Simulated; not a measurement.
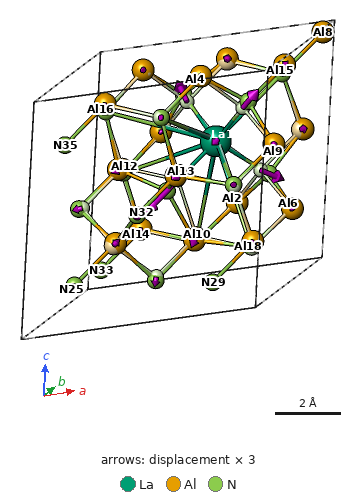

A relaxation of a defect cell of composition LaAl17N18. The starting structure is drawn faded, the final one solid; purple arrows show the displacements, 3 times their true length.

A ball-and-stick model of the cell of the calculation (origin shifted), seen slightly off an axis.

Level of theory: DFT PBEsol, scalar-relativistic, plane waves, PAW. Set-up: plane-wave cutoff 420 eV; k-point mesh 2 × 2 × 2; occupations gaussian; smearing width 0.02 eV; mesh shifted by (0.5, 0.5, 0.5); no spin polarisation; atoms relaxed in a fixed cell; force threshold 0.03 eV/Å; at most 40 steps.

Atoms of which element are displaced furthest, and by how much?

Nitrogen: up to 0.52 Å, against 0.14 Å for aluminium.

Describe the change and its energy.

The atom that moves furthest is an N atom (0.52 Å along [−1 −1 −1]). By element the largest moves are N 0.52 Å, Al 0.14 Å, La 0.10 Å. The cell doesn't change. Some distances before and after: La–N 1.904 → 2.323 Å, La–N 1.892 → 2.245 Å, Al–La 3.073 → 3.246 Å, La–N 3.650 → 3.545 Å. Among the angles between lasting bonds that change: La–N–Al 108.1° → 96.1°, N–Al–N 108.1° → 96.7°, La–N–Al 110.8° → 100.7°. Over 7 geometry steps the energy falls by 7.492 eV per cell of the calculation. Largest force component: 11 eV/Å at the start, 0.0085 eV/Å at the end.

Limits of the set-up: the periodic images lie only 7.3 Å apart, so the values are limited by the cell's size.

The PBEsol relaxation behind this (36 atoms in its input) took 20 s (wall time) on 8 threads of Arm Neoverse V1, with a peak memory of 0.62 GiB. Command: `dft run input.yaml --threads 8 --pin off --max-ram 16384MiB --backend cpu --events-out ev --progress --plain --runs-dir out`. The host was shared, so the time is rough. The program was a development build.
